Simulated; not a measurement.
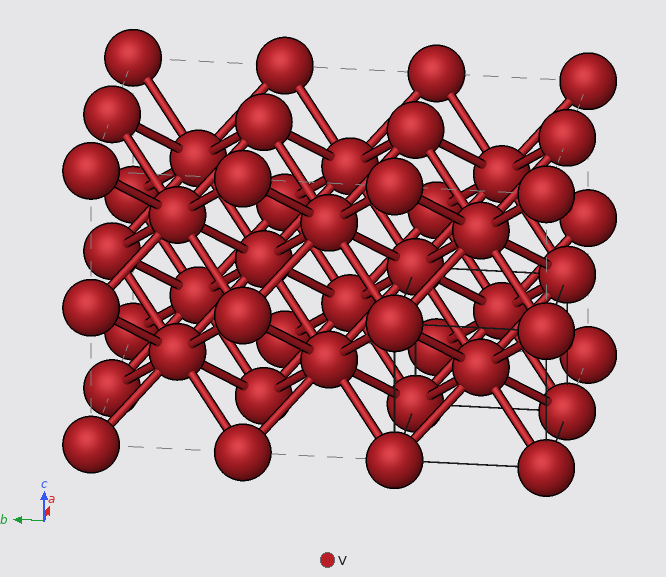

This ball-and-stick model is shown from a general direction. One conventional unit cell is drawn solid; the view covers 2×3×2 cells.

- The element is vanadium.
- The lattice is body-centred tetragonal and the space group I4/mmm (No. 139).
- The cell holds two atoms.
- Counting atoms within bonding range gives coordination numbers of V 8. Some metal-metal contacts may not be counted.

The cell started as a measured structure from the Crystallography Open Database. The cell was then strained or its atoms displaced on purpose. An electronic-structure calculation with the program was run on it.

At this level of theory the run's own cell isn't at rest (stretched, at -26 GPa), so its distances can differ from those at equilibrium, the more so the softer the solid.

Time and hardware: the PBE single point behind this needed 11 s on one thread of Arm Neoverse V1, with a peak memory of 0.43 GiB. The host was shared, so the time is rough. The program was a development build.
